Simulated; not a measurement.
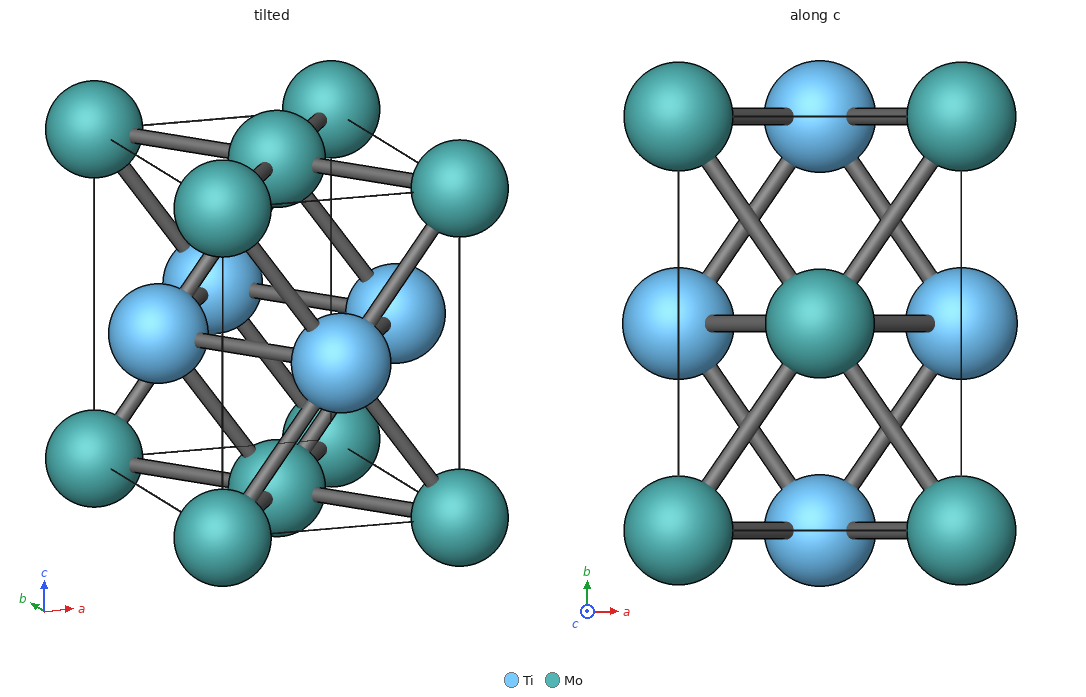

Drawn in the ball-and-stick manner and seen slightly off an axis and along the c axis. One conventional unit cell is outlined, and atoms on its boundary appear in each equivalent place. Cell: a = 3.18 Å, b = 4.66 Å, c = 4.26 Å, α = 90.00°, β = 90.00°, γ = 90.00°.

The structure comes from a structure listed in the Materials Project. Earlier steps of the study may have refined or changed the cell and positions. It went into a calculation with the program.

> Characterise what is shown.

Formula: TiMo. Space group: Cmmm (No. 65). Lattice: base-centred orthorhombic. The cell comprises 2 formula units: 2 Ti, 2 Mo. The coordination shell of Ti holds four Mo and four Ti in a distorted cubic arrangement (about 2.7 Å to Mo, 2.8 Å to Ti). Each Mo atom is coordinated by four Ti and four Mo in a distorted cubic arrangement (about 2.7 Å to Ti, 2.8 Å to Mo). Not all metal-metal contacts are counted. The bonds build a three-dimensional framework.

Theory: DFT r2SCAN, scalar-relativistic, plane waves, PAW. Numerical settings: a basis cut at 500 eV, k-points about 0.15 Å⁻¹ apart, Gaussian smearing of 0.1 eV, no spin polarisation.

> How large a gap does the method give, if there is one?

A metal: bands cross the Fermi level.

> What does a Bader analysis give?

Ti +0.95 e; Mo -0.95 e.

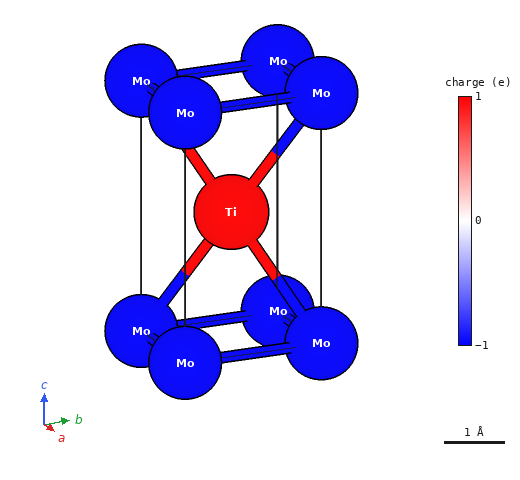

The atoms coloured by those charges. The run's cell of 2 atoms is drawn, so axes and origin can differ from the first picture.

> Has the structure come to rest?

Yes. All forces vanish to within 0.01 eV/Å. The pressure is 0.0 GPa, close to zero.

Run time: the r2SCAN single point behind this (2 atoms in its input) took 63 s of wall time on one thread (processor not recorded). The program was a development build.
